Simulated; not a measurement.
# Ca (P-1): convergence with cutoff

Aim: find how far cutoff must go before the results for Ca settle, at PBE. This setting moves, with any that are tied to it; all else stays.

Everything below comes from runs of the program. Logs are shortened: lines on timing, memory, paths and dates and some standing lists are left out, and cuts for length are marked.

### 1 The cell of the first run

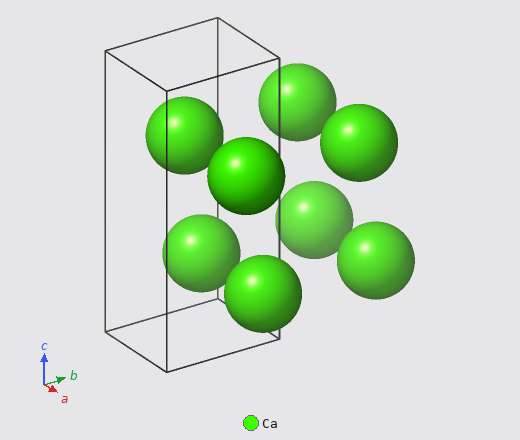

The structure, seen slightly off an axis (calcium green).

This isn't the form of Ca at room conditions, which is fcc.

The cell isn't the ideal one: atoms moved at random, drawn with an rms of 0.05 Å.

### 2 With cutoff 80 eV

Input file input.yaml:

```yaml
crystal:
  lattice:
    - [3.98, 0.0, 0.0]
    - [-1.99, 3.4467811071, 0.0]
    - [0.0, 0.0, 6.52]
  atoms:
    - { symbol: Ca, position: [0.672098, 0.338316, 0.755264] }
    - { symbol: Ca, position: [0.333415, 0.671898, 0.248157] }
kpoints:
  mp_grid: { grid: [5, 5, 2] }
scf:
  occupations: { method: fermi_dirac, width: 0.05 }
hamiltonian:
  xc: pbe
  pseudopotentials: { kind: all_electron, lapw: { basis_error: 0.001 } }
output:
  forces: true
  stress: true
  eigenvalues: true
basis:
  ecutwfc: 80
```

Potentials or basis: all-electron LAPW, scalar-relativistic.

The run is started by

```
$ dft run input.yaml --threads 1 --pin off --max-ram 3072MiB --backend cpu --events-out ev --progress --plain --runs-dir out
```

Output:

```text
Warning: RAYON_NUM_THREADS=1 ignored (pool sized by the plan → 1); use --threads N
LAPW: plane waves up to 4.582 Å⁻¹, error target 1.0e-3 eV per atom; small_component_spin mean_spin; the cutoff is typed (target and bands ask for 79.6 eV, largest radius times wave number 9.0, largest estimated error of a free atom 4.8e-4 eV); Ca in spheres of 1.970 Å, 10 of its electrons in bands, Dirac shells [] (how accurate: hamiltonian.pseudopotentials.lapw.basis_error, Limitations)
Engine: dft, x86_64-unknown-linux-gnu
Pseudopotentials: kind: all_electron
Pseudopotential: Ca, LAPW, valence charge 10, lapw/all_electron/scalar/gaussian/Ca, Koelling and Harmon's equation, gaussian nucleus
Functional definition: PBE
  parameter kappa = 0.804
  parameter beta = 0.06672455060314922
  exchange = pbe_x(kappa = kappa, mu = beta*pi^2/3)
  correlation = pbe_c(beta = beta)
Crystal: 2 atoms, lattice volume = 89.443 Å³
Basis set: ecut = 79.99999999999999 eV, 135 PW (Γ), exchange–correlation at level 2
Bands: 14, of which v1, the nominal top of the filled ones, is band 10 counted from 1 (9 counted from 0)
Symmetry: 2 space group operations
Space group: P-1 (ITA 2), of the structure as read, at distance tolerance 4.5e-5 Å
k-points: 26 of 50
Non-local potential: Ca, projectors of the file, none
Initial density: superposition of atomic densities (chi_scale 0.1, normalization cell)
Initial wavefunctions: plane waves of lowest kinetic energy (no species holds an atomic orbital)
Functional: x = pbe(κ = 0.804, μ = 0.2195149727645171), c = pbe(β = 0.06672455060314922)
iter 1 solved again at ethr=1.56e-4 eV; its pass at ethr=1.00e-1 eV (dr2=3.11e-2 eV) is discarded
SCF iter   1: F=—  HF=-37028.854886 eV  |F-HF|=—  |Δ(HF+E_count)|=         —  Δρ=3.21e-3  dr2=3.08e-2  ethr=1.56e-4  ⟨swp⟩=3.4  Hψ=2765  notcnv=0
preconditioner: auto → Kerker (q_TF=auto, 2.126 Å⁻¹)  [metal: Δε(μ)=0.158 eV  Ē_g=2.452 eV  σ=0.050 eV  W_gap=0.46  n_scr=22 (ndim 8)  ℏωp=7.9 eV  f_vac=0.000  D(μ)=3.03/eV (n_scr^D=22)]
SCF iter   2: F=—  HF=-37028.856837 eV  |F-HF|=—  |Δ(HF+E_count)|=   1.95e-3  Δρ=2.45e-3  dr2=1.47e-2  ethr=1.54e-4  ⟨swp⟩=2.0  Hψ=1294  notcnv=0
SCF iter   3: F=—  HF=-37028.861238 eV  |F-HF|=—  |Δ(HF+E_count)|=   4.40e-3  Δρ=1.29e-3  dr2=3.52e-3  ethr=7.33e-5  ⟨swp⟩=2.0  Hψ=1227  notcnv=0
SCF iter   4: F=—  HF=-37028.861719 eV  |F-HF|=—  |Δ(HF+E_count)|=   4.81e-4  Δρ=4.55e-4  dr2=4.59e-4  ethr=1.76e-5  ⟨swp⟩=2.0  Hψ=1227  notcnv=0
iter 5 solved again at ethr=1.15e-7 eV; its pass at ethr=2.30e-6 eV (dr2=2.31e-5 eV) is discarded
SCF iter   5: F=—  HF=-37028.861745 eV  |F-HF|=—  |Δ(HF+E_count)|=   2.57e-5  Δρ=1.03e-4  dr2=2.31e-5  ethr=1.15e-7  ⟨swp⟩=2.0  Hψ=1987  notcnv=0
SCF iter   6: F=—  HF=-37028.861744 eV  |F-HF|=—  |Δ(HF+E_count)|=   1.97e-7  Δρ=2.38e-5  dr2=8.65e-7  ethr=1.15e-7  ⟨swp⟩=2.0  Hψ=1227  notcnv=0
SCF iter   7: F=—  HF=-37028.861744 eV  |F-HF|=—  |Δ(HF+E_count)|=   6.76e-9  Δρ=7.83e-6  dr2=1.65e-7  ethr=4.32e-9  ⟨swp⟩=2.0  Hψ=1227  notcnv=0
SCF iter   8: F=-37028.861744 eV  HF=-37028.861744 eV  |F-HF|=3.35e-8  |Δ(HF+E_count)|=   4.06e-8  Δρ=3.74e-6  dr2=3.66e-8  ethr=8.24e-10  ⟨swp⟩=2.0  Hψ=1227  notcnv=0
SCF 1 converged in 8 iterations: F = -37028.861744 eV  dr2 = 3.66e-8
SCF converged after 8 iterations
Free energy (F): -37028.861744 eV
Harris-Foulkes:  -37028.861744 eV  (|F-HF|=3.35e-8)
Internal energy: -37028.835198 eV  (E = F + TS)
E sigma→0 (E₀):  -37028.848471 eV
Entropy (-TS):   -0.026546 eV (-13.273 meV/atom)
Fermi energy:    4.878908 eV
--- Per-component energies (eV) ---
  E_band       = -354.491283
  E_kinetic    = 37316.145263
  E_xc         = -1965.670848
  E_electrostatic = -72379.309614  (all electrons and nuclei)
  E_smearing   = -0.026546  (= −TS)
  E_closure    = 0.000000  (closes the sum)
  E_atoms      = -37025.121175  (free atoms, spherical and without spin; not in F)
  Σ components = -37028.861744   (vs F -37028.861744, Δ=0.00e0)
  Basis errors (estimates in eV, not in F): energy 3.1e-4 per atom: plane waves 2.9e-4 (1.5e-4 summed), levels above the bands 6.2e-19, relativity 6.5e-9, radial functions 1.7e-5, core shells 6.5e-11; eigenvalues (radial functions only) 1.1e-6; not estimated: angular momenta, meshes, grids; target (lapw.basis_error) 1.0e-3; muffin-tin radii Ca 1.970 Å
--- Forces (eV/Å), atoms counted from 1 ---
  atom   1  Ca    -0.00811508     0.00015578    -0.04912988
  atom   2  Ca     0.00811508    -0.00015578     0.04912988
  max |Σ_I F_I| component: 0.00e0 eV/Å
--- Stress (GPa, compression-positive) ---
       -0.983114       0.036527       0.002796
        0.036527      -0.980068      -0.000070
        0.002796      -0.000070      -0.531732
  P = ⅓ Tr σ = -0.8316 GPa (-8.316 kbar)
--- Band table (eV; the first three rows and the last of 26) ---
  k-point 0: bands = ["-37.3154", "-37.3052", "-18.3378", "-18.2571", "-18.2559", "-18.2410", "-18.2410", "-18.2273", "0.9039", "3.8443", "4.6129", "7.0634", "7.0715", "7.0796"]
  k-point 1: bands = ["-37.3110", "-37.3097", "-18.2879", "-18.2782", "-18.2501", "-18.2494", "-18.2480", "-18.2475", "1.8533", "1.8939", "6.1631", "6.2787", "7.0600", "7.0656"]
  k-point 2: bands = ["-37.3122", "-37.3037", "-18.3246", "-18.2859", "-18.2709", "-18.2656", "-18.2462", "-18.2328", "1.4717", "4.3798", "4.7084", "6.2828", "6.8567", "7.2082"]
  k-point 25: bands = ["-37.3052", "-37.3045", "-18.3228", "-18.3220", "-18.2789", "-18.2757", "-18.2576", "-18.2546", "3.3221", "3.3557", "5.7472", "5.7535", "6.2951", "6.2962"]
```

It took 3.8 s on 1 thread of Intel Xeon at 2.50GHz (Skylake/Cascade Lake), shared host; peak memory 0.25 GiB.

Results:

```
Free energy            : -37028.8617 eV
Pressure               : -0.8 GPa
Largest force          : 0.050 eV/Å
Band gap on the k mesh : none (metal or under the smearing width)
```

### 3 With cutoff 110 eV

Changes to input.yaml since step 2:

```diff
@@ -20,2 +20,2 @@
 basis:
-  ecutwfc: 80
+  ecutwfc: 110
```

Potentials or basis: all-electron LAPW, scalar-relativistic.

The run is started by

```
$ dft run input.yaml --threads 1 --pin off --max-ram 3072MiB --backend cpu --events-out ev --progress --plain --runs-dir out
```

Wall time 4.5 s (1 thread of Intel Xeon at 2.50GHz (Skylake/Cascade Lake), shared host); peak memory 0.26 GiB.

Results:

```yaml
Free_energy: -37028.8623 eV
Pressure: -0.8 GPa
Largest_force: 0.050 eV/Å
Band_gap_on_the_k_mesh: none (metal or under the smearing width)
```

### 4 With cutoff 140 eV

Changes to input.yaml since step 3:

```diff
@@ -20,2 +20,2 @@
 basis:
-  ecutwfc: 110
+  ecutwfc: 140
```

The run is started by

```
$ dft run input.yaml --threads 1 --pin off --max-ram 3072MiB --backend cpu --events-out ev --progress --plain --runs-dir out
```

Run time: 6 s. Hardware: 1 thread of Intel Xeon at 2.50GHz (Skylake/Cascade Lake), shared host; peak memory 0.27 GiB.

Results:

| Item | Value |
| --- | --- |
| Free energy | -37028.8623 eV |
| Pressure | -0.8 GPa |
| Largest force | 0.050 eV/Å |
| Band gap on the k mesh | none (metal or under the smearing width) |

### 5 With cutoff 180 eV

Changes to input.yaml since step 4:

```diff
@@ -20,2 +20,2 @@
 basis:
-  ecutwfc: 140
+  ecutwfc: 180
```

The run is started by

```
$ dft run input.yaml --threads 1 --pin off --max-ram 3072MiB --backend cpu --events-out ev --progress --plain --runs-dir out
```

It took 15 s on 1 thread of Intel Xeon at 2.50GHz (Skylake/Cascade Lake), shared host; peak memory 0.3 GiB.

Results:

- Free energy: -37028.8622 eV
- Pressure: -0.8 GPa
- Largest force: 0.050 eV/Å
- Band gap on the k mesh: none (metal or under the smearing width)

### 6 With cutoff 230 eV

Changes to input.yaml since step 5:

```diff
@@ -20,2 +20,2 @@
 basis:
-  ecutwfc: 180
+  ecutwfc: 230
```

Potentials or basis: all-electron LAPW, scalar-relativistic.

The run is started by

```
$ dft run input.yaml --threads 1 --pin off --max-ram 3072MiB --backend cpu --events-out ev --progress --plain --runs-dir out
```

Wall time 13 s (1 thread of Intel Xeon at 2.50GHz (Skylake/Cascade Lake), shared host); peak memory 0.36 GiB.

What came out:

* Free energy: -37028.8622 eV
* Pressure: -0.8 GPa
* Largest force: 0.050 eV/Å
* Band gap on the k mesh: none (metal or under the smearing width)

### 7 With cutoff 290 eV

Changes to input.yaml since step 6:

```diff
@@ -20,2 +20,2 @@
 basis:
-  ecutwfc: 230
+  ecutwfc: 290
```

The run is started by

```
$ dft run input.yaml --threads 1 --pin off --max-ram 3072MiB --backend cpu --events-out ev --progress --plain --runs-dir out
```

It took 19 s on 1 thread of Intel Xeon at 2.50GHz (Skylake/Cascade Lake), shared host; peak memory 0.44 GiB.

What came out:

```yaml
Free_energy: -37028.8622 eV
Pressure: -0.8 GPa
Largest_force: 0.050 eV/Å
Band_gap_on_the_k_mesh: none (metal or under the smearing width)
```

### 8 With cutoff 360 eV

Changes to input.yaml since step 7:

```diff
@@ -20,2 +20,2 @@
 basis:
-  ecutwfc: 290
+  ecutwfc: 360
```

The run is started by

```
$ dft run input.yaml --threads 1 --pin off --max-ram 3072MiB --backend cpu --events-out ev --progress --plain --runs-dir out
```

Run time: 31 s. Hardware: 1 thread of Intel Xeon at 2.50GHz (Skylake/Cascade Lake), shared host; peak memory 0.57 GiB.

What came out:

```
Free energy            : -37028.8622 eV
Pressure               : -0.8 GPa
Largest force          : 0.050 eV/Å
Band gap on the k mesh : none (metal or under the smearing width)
```

### 9 With cutoff 450 eV

Changes to input.yaml since step 8:

```diff
@@ -20,2 +20,2 @@
 basis:
-  ecutwfc: 360
+  ecutwfc: 450
```

Potentials or basis: all-electron LAPW, scalar-relativistic.

The run is started by

```
$ dft run input.yaml --threads 1 --pin off --max-ram 3072MiB --backend cpu --events-out ev --progress --plain --runs-dir out
```

Wall time 46 s (1 thread of Intel Xeon at 2.50GHz (Skylake/Cascade Lake), shared host); peak memory 0.76 GiB.

It converged, with:

| Property | Result |
| --- | --- |
| Free energy | -37028.8622 eV |
| Pressure | -0.8 GPa |
| Largest force | 0.050 eV/Å |
| Band gap on the k mesh | none (metal or under the smearing width) |

### 10 With cutoff 560 eV

Changes to input.yaml since step 9:

```diff
@@ -20,2 +20,2 @@
 basis:
-  ecutwfc: 450
+  ecutwfc: 560
```

The run is started by

```
$ dft run input.yaml --threads 1 --pin off --max-ram 3072MiB --backend cpu --events-out ev --progress --plain --runs-dir out
```

It took 92 s on 1 thread of Intel Xeon at 2.50GHz (Skylake/Cascade Lake), shared host; peak memory 1 GiB.

The run converged. Its results:

```yaml
Free_energy: -37028.8622 eV
Pressure: -0.8 GPa
Largest_force: 0.050 eV/Å
Band_gap_on_the_k_mesh: none (metal or under the smearing width)
```

### 11 The series at a glance

```csv
cutoff,"energy less the tightest run, at zero smearing (meV/atom)",SCF cycles,CPU time (s),peak memory (GiB)
80 eV,0.25,8,3.8,0.25
110 eV,-0.01,8,4.5,0.26
140 eV,-0.01,8,6,0.27
180 eV,0.00,8,15,0.3
230 eV,0.00,8,13,0.36
290 eV,0.00,8,19,0.44
360 eV,0.00,8,31,0.57
450 eV,0.00,8,46,0.76
560 eV,0.00,8,92,1
```

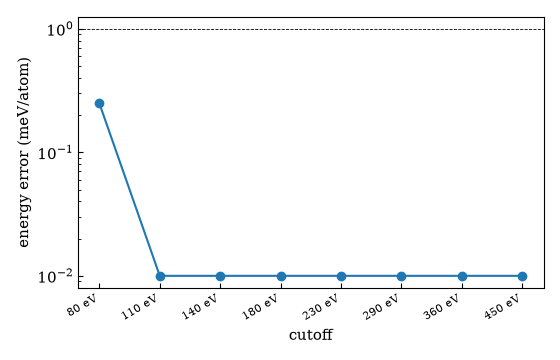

Size of the energy error against the tightest run, which is left out; errors under 0.01 meV/atom are drawn at 0.01, and the dashed line marks 1 meV/atom.

Against the tightest run, the energy stays within 1 meV/atom from 80 eV on. The tightest run that finished is the yardstick and may itself not be fully converged.

Caveats: all runs use coarse meshes; the k mesh is thin for a metal, which can move the energy by tens of meV per atom; the cell was measured hot, at 723 K.
